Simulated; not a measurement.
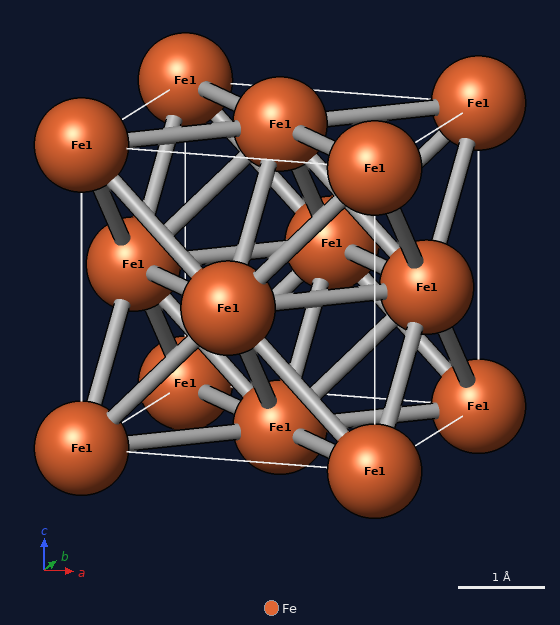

This is solid Fe (set up in Fm-3m). Style: ball-and-stick. Shown: the conventional cell (4 times the calculation's cell), slightly off an axis. Lengths and directions refer to the drawn axes.

Computed with DFT, PBEsol, PAW with the program's default frozen-core files, scalar-relativistic. Settings: plane-wave cutoff 420 eV; k-point mesh 17 × 17 × 17; occupations fermi dirac; smearing width 0.03 eV; collinear spin.

Now this is done to it. All lengths are scaled by −1.4 % (volume −4.0 %), the atoms keeping their fractional coordinates. No relaxation follows.

What is the effect?

Near-neighbour distances before and after: Fe–Fe 2.585 → 2.550 Å. The space group stays Fm-3m (No. 225). Energy change: −26.2 meV per atom. The pressure goes from −10.5 to −5.6 GPa. All forces vanish by symmetry. The absolute magnetisation per cell goes from 2.70 to 2.59 μB (net moment 2.60 and 2.50 μB).

Drawn alike, the variant:

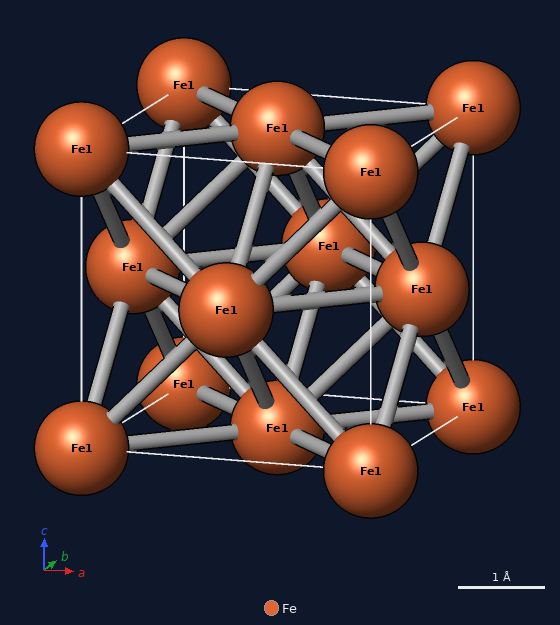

Of two timed runs behind this, the shorter needed 11 s of wall time and the longer 12 s, on one thread (processor not recorded). Launch command: `dft run input.yaml --threads 1 --pin off --max-ram 3072MiB --backend cpu --events-out ev --progress --plain --runs-dir out`. The program was a development build.
